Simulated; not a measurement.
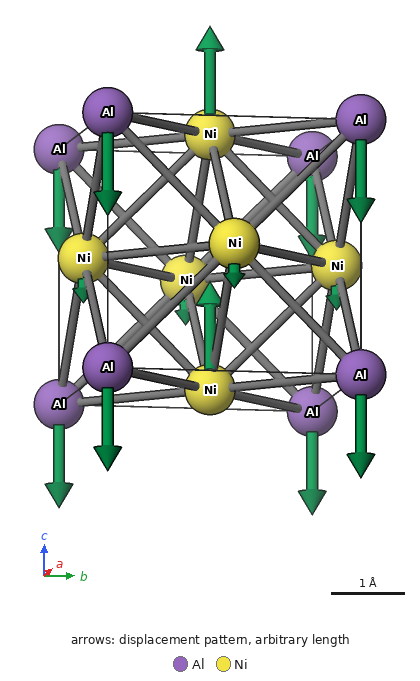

One vibrational mode of solid AlNi$_{3}$ at the zone centre. The green arrows give the relative displacements of the atoms. The picture is a ball-and-stick view of the cell of the calculation, seen from a free direction.

All numbers below come from DFT PBE, scalar-relativistic, plane waves, PAW. (plane-wave cutoff 420 eV; k-point mesh 14 × 14 × 14; occupations gaussian; smearing width 0.2 eV; collinear spin)

The frequencies depend somewhat on the k-mesh and the smearing.

What mode is this, and where does it lie in the spectrum?

Answer. This is the T₁u mode (triply degenerate; one member of the set is drawn) at 27.4 meV, optical level 2 of 3, counted from below, infrared-active by symmetry. All motion is along c; the kinetic energy is shared as Ni 74 %, Al 26 %. In this calculation the crystal has no gap, so free carriers would screen its infrared response.

The PBE phonon run behind this took 21 min (wall time) on one thread of Arm Neoverse V1, with a peak memory of 1.9 GiB. The host was shared with other jobs. The program was a development build.
